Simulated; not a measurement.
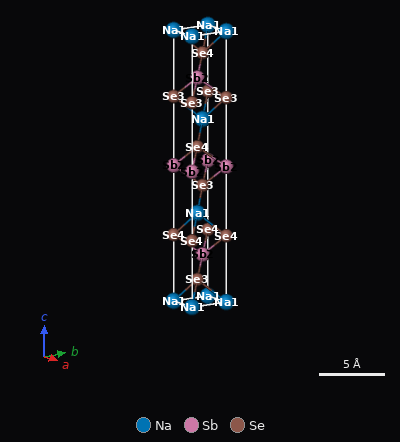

**Figure 1.** The input geometry (ball-and-stick view of the cell 3 times as large as that of the calculation, set on its symmetry axes, seen slightly off an axis; atoms are numbered from 1 in the order of the input). Near neighbours in the crystal (not all of them lie inside the picture): Na has 6 Se at 3.02 Å; Sb has 6 Se at 2.89 Å; Se has 3 Na at 3.02 Å and 3 Sb at 2.89 Å.

Single-point calculation of NaSbSe$_{2}$

The run: single-point calculation of NaSbSe$_{2}$ (R-3m, 4 atoms in the cell). Method and program: DFT PBE, scalar-relativistic, plane waves, PAW, no spin polarisation.

The structure derives from a Materials Project entry. Figures and captions count atoms from 1; the log counts them from 0 in places.

**The input**
```yaml
crystal:
  lattice:
    - [2.0583122297, 1.1883671199, 7.0105091378]
    - [-2.0583122297, 1.1883671199, 7.0105091378]
    - [0.0, -2.3767342398, 7.0105091378]
  atoms:
    - { symbol: Na, position: [0.0, 0.0, 0.0] }
    - { symbol: Sb, position: [0.5, 0.5, 0.5] }
    - { symbol: Se, position: [0.75501318, 0.75501318, 0.75501318] }
    - { symbol: Se, position: [0.24498682, 0.24498682, 0.24498682] }
basis:
  ecutwfc: 420
kpoints:
  mp_grid: { grid: [6, 6, 6] }
hamiltonian:
  xc: pbe
scf:
  occupations: { method: gaussian, width: 0.1 }
output:
  forces: true
  stress: true
  eigenvalues: true
```

Hardware: 4 threads of Arm Neoverse N1, 98 GiB of memory available, shared host.

Run as:
```bash
dft run input.yaml --threads 4 --pin off --max-ram 5120MiB --backend cpu --events-out ev --progress --plain --runs-dir out
```

**Output**
```
basis.fft_grid_basis auto: the FFT boxes are laid along the combinations [[1, 0, -1], [0, 1, -1], [0, 0, 1]] of the cell's own vectors, 4.117, 4.117 and 7.402 Å long. The dense box has 30×30×50 points. Along the cell's own vectors, as sized, it would have 50×50×50, 2.78 times as many. Of the 12 symmetry operations that the crystal satisfies within crystal.symmetry.tolerance (time reversal apart; of a slab, those that keep its plane) the dense box along the cell's own vectors carries 12, and the one as laid loses 8 of those. basis.fft_grid_basis: typed keeps the cell's own vectors: state it where this run's energies or levels are differenced outside the engine with another run's, or held beside a run that keeps those vectors.
Engine: dft, aarch64-unknown-linux-gnu
Pseudopotentials: kind: paw
Pseudopotential: Na, paw, valence charge 9, recommended cutoff 420 eV (normal), Na.paw
Pseudopotential: Sb, paw, valence charge 15, recommended cutoff 420 eV (normal), Sb.paw
Pseudopotential: Se, paw, valence charge 16, recommended cutoff 420 eV (normal), Se.paw
Functional definition: PBE
  parameter kappa = 0.804
  parameter beta = 0.06672455060314922
  exchange = pbe_x(kappa = kappa, mu = beta*pi^2/3)
  correlation = pbe_c(beta = beta)
Crystal: 4 atoms, lattice volume = 102.888 Å³
Basis set: ecut = 420 eV, 1991 PW (Γ), FFT grids on a1−a3, a2−a3, a3, exchange–correlation on 60×60×100 points (8 copies of the dense FFT grid, shifted against one another)
Bands: 34, of which v1, the nominal top of the filled ones, is band 28 counted from 1 (27 counted from 0)
Symmetry: 12 space group operations
Space group: R-3m (ITA 166), of the structure as read, at distance tolerance 4.7e-5 Å
k-points: 32 of 216
Non-local potential: Na, projectors of the file, l = 0: 3, l = 1: 2, l = 2: 1
Non-local potential: Sb, projectors of the file, l = 0: 2, l = 1: 2, l = 2: 2, l = 3: 2
Non-local potential: Se, projectors of the file, l = 0: 2, l = 1: 2, l = 2: 3, l = 3: 1
PAW form: soft (Blöchl's): semilocal exchange-correlation on the pseudo side does not see the compensation charge
PAW one-centre angular grid: Na, 110 points (default); XC on 64 Gauss nodes
PAW one-centre angular grid: Sb, 590 points (default); XC on 64 Gauss nodes
PAW one-centre angular grid: Se, 590 points (default); XC on 64 Gauss nodes
Initial density: superposition of atomic densities (neutral atoms: chi_scale 0, normalization atom), corrected by the library's trained network
Initial wavefunctions: pseudopotential atomic-orbital guess
Functional: x = pbe(κ = 0.804, μ = 0.2195149727645171), c = pbe(β = 0.06672455060314922)
SCF iter   1: F=—  HF=-18911.599066 eV  |F-HF|=—  |Δ(HF+E_count)|=         —  Δρ=9.73e-4  dr2=2.13e-3  ethr=1.77e-3  ⟨swp⟩=7.7  Hψ=4618  notcnv=0
preconditioner: auto → Resta (q_TF=auto, 2.465 Å⁻¹)  ε∞=3.6  [insulator: Δε(μ)=0.659 eV  Ē_g=9.574 eV  σ=0.100 eV  W_gap=1.00  n_scr=28 (ndim 8)  ℏωp=15.5 eV  f_vac=0.048  D(μ)=0.00/eV (n_scr^D=0)  ε∞_Penn≈3.6]
SCF iter   2: F=—  HF=-18911.597487 eV  |F-HF|=—  |Δ(HF+E_count)|=   1.58e-3  Δρ=6.30e-4  dr2=3.16e-4  ethr=3.81e-6  ⟨swp⟩=2.0  Hψ=2233  notcnv=0
SCF iter   3: F=—  HF=-18911.597613 eV  |F-HF|=—  |Δ(HF+E_count)|=   1.26e-4  Δρ=2.65e-4  dr2=7.67e-5  ethr=5.65e-7  ⟨swp⟩=2.5  Hψ=1792  notcnv=0
automatic band count: iteration 3 solves 33 bands in place of 34: the levels show a gap, and the empty bands left out lie too high to hold charge; the band table lists the bands solved (type scf.n_extra_bands for more)
SCF iter   4: F=—  HF=-18911.597654 eV  |F-HF|=—  |Δ(HF+E_count)|=   4.06e-5  Δρ=6.61e-5  dr2=7.80e-6  ethr=1.37e-7  ⟨swp⟩=2.0  Hψ=1321  notcnv=0
SCF iter   5: F=—  HF=-18911.597657 eV  |F-HF|=—  |Δ(HF+E_count)|=   3.13e-6  Δρ=3.26e-5  dr2=1.63e-6  ethr=1.39e-8  ⟨swp⟩=2.2  Hψ=1736  notcnv=0
SCF iter   6: F=—  HF=-18911.597658 eV  |F-HF|=—  |Δ(HF+E_count)|=   7.76e-7  Δρ=9.44e-6  dr2=1.35e-7  ethr=2.91e-9  ⟨swp⟩=2.1  Hψ=1853  notcnv=0
SCF iter   7: F=-18911.597658 eV  HF=-18911.597658 eV  |F-HF|=7.63e-9  |Δ(HF+E_count)|=   6.66e-8  Δρ=3.76e-6  dr2=1.47e-8  ethr=1.79e-10  ⟨swp⟩=7.8  Hψ=3998  notcnv=0
SCF 1 converged in 7 iterations: F = -18911.597658 eV  dr2 = 1.47e-8
  greatest PAW one-centre occupation: 1.000 electrons in one spin orbital (limit 2), on the Se atom at site 3 (counted from 0), in its partial waves of l = 2
SCF converged after 7 iterations
Free energy (F): -18911.597658 eV
Harris-Foulkes:  -18911.597658 eV  (|F-HF|=7.63e-9)
Internal energy: -18911.597658 eV  (E = F + TS)
E sigma→0 (E₀):  -18911.597658 eV
Entropy (-TS):   -0.000000 eV (-0.000 meV/atom)
Fermi energy:    7.486031 eV
--- Per-component energies (eV) ---
  E_band       = -1167.203275
  E_kinetic    = 564.753147
  E_local      = -7910.314321  (includes V_loc(G=0)·N_el)
  E_nonlocal   = -716.186640
  E_hartree    = 3664.921193
  E_xc         = -386.831143
  E_vxc        = -343.822129  (∫ρ·V_xc dr)
  E_paw        = -8658.408286  (= ΣΔE_a)
  E_vpaw       = -91.477328  (= ΣTr[D̂ρ^β])
  E_aug_tail   = -0.001223  (compensation charges beyond the density's cutoff)
  E_ewald      = -5469.530384
  E_smearing   = -0.000000  (= −TS)
  E_closure    = -0.000000  (closes the sum)
  Σ components = -18911.597658   (vs F -18911.597658, Δ=0.00e0)
--- Forces (eV/Å), atoms counted from 1 ---
  atom   1  Na     0.00000000    -0.00000000    -0.00000000
  atom   2  Sb     0.00000000     0.00000000     0.00000000
  atom   3  Se     0.00000000    -0.00000000    -0.05657347
  atom   4  Se     0.00000000     0.00000000     0.05657347
  max |Σ_I F_I| component: 6.94e-18 eV/Å
--- Stress (GPa, compression-positive) ---
        1.308837       0.000000       0.000000
        0.000000       1.308837      -0.000000
        0.000000      -0.000000       1.224045
  P = ⅓ Tr σ = 1.2806 GPa (12.806 kbar)
--- Band table (eV; the first three rows and the last of 32) ---
  k-point 0: bands = ["-44.3507", "-39.7517", "-39.7517", "-39.7516", "-39.7516", "-39.7496", "-39.7496", "-39.7482", "-39.7482", "-39.7481", "-39.7481", "-22.0620", "-22.0573", "-22.0573", "-22.0525", "-22.0525", "-16.2698", "-16.2688", "-16.2688", "-6.3942", "-5.1103", "-0.6575", "5.5626", "5.5626", "5.5742", "5.6876", "6.0274", "6.0274", "8.1260", "9.2086", "9.2086", "12.1976", "13.8547"]
  k-point 1: bands = ["-44.3507", "-39.7517", "-39.7517", "-39.7516", "-39.7516", "-39.7496", "-39.7496", "-39.7482", "-39.7482", "-39.7481", "-39.7481", "-22.0612", "-22.0573", "-22.0560", "-22.0538", "-22.0522", "-16.2719", "-16.2695", "-16.2691", "-6.1758", "-5.0213", "-0.7932", "3.9269", "4.7606", "5.0109", "5.7225", "6.0919", "7.0192", "8.5736", "9.4565", "9.6334", "12.9246", "13.0742"]
  k-point 2: bands = ["-44.3505", "-39.7517", "-39.7517", "-39.7516", "-39.7516", "-39.7496", "-39.7495", "-39.7482", "-39.7482", "-39.7481", "-39.7480", "-22.0607", "-22.0571", "-22.0553", "-22.0549", "-22.0499", "-16.2780", "-16.2709", "-16.2675", "-5.6052", "-4.8683", "-1.3333", "2.8973", "3.8529", "4.3696", "5.4060", "5.9151", "6.5261", "9.0545", "10.2254", "10.4364", "12.3092", "12.9828"]
  k-point 31: bands = ["-44.3507", "-39.7517", "-39.7517", "-39.7516", "-39.7516", "-39.7496", "-39.7496", "-39.7482", "-39.7482", "-39.7482", "-39.7482", "-22.0620", "-22.0573", "-22.0573", "-22.0525", "-22.0525", "-16.2699", "-16.2688", "-16.2688", "-6.3116", "-5.2667", "-0.4169", "4.4719", "5.4878", "5.4878", "6.1259", "6.1259", "6.8806", "7.8013", "9.1826", "9.1826", "13.0035", "13.1218"]
```

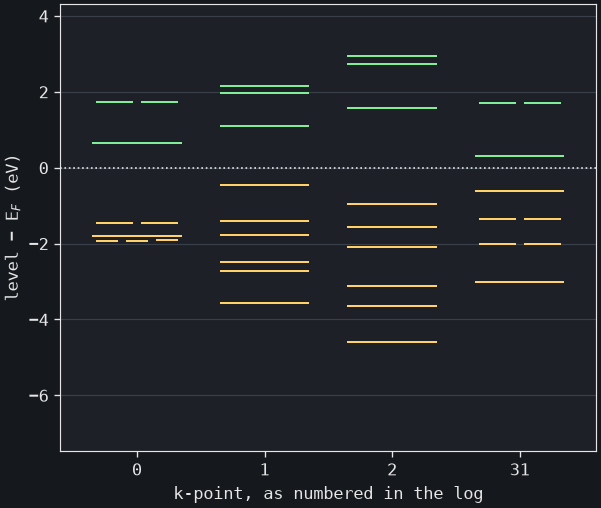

**Figure 2.** Kohn–Sham levels near the Fermi level (dotted) at the few k-points that the log prints; levels within 0.02 eV of each other stand side by side. Among these points the highest filled and lowest empty levels are 0.78 eV apart; the gap on the full mesh, 0.66 eV, has an edge at a point that isn't printed.

**Key numbers**

- outcome: converged
- space group (tolerance 0.01 Å): R-3m (166)
- electrons treated: 56
- free energy: −18911.5977 eV
- Fermi energy: 7.486 eV
- gap on the k-point mesh: 0.66 eV
- pressure: 1.28 GPa
- largest force (length of the vector): 0.057 eV/Å
- wall time: 3.1 s (CPU time 11 s)
- peak memory: 0.46 GiB
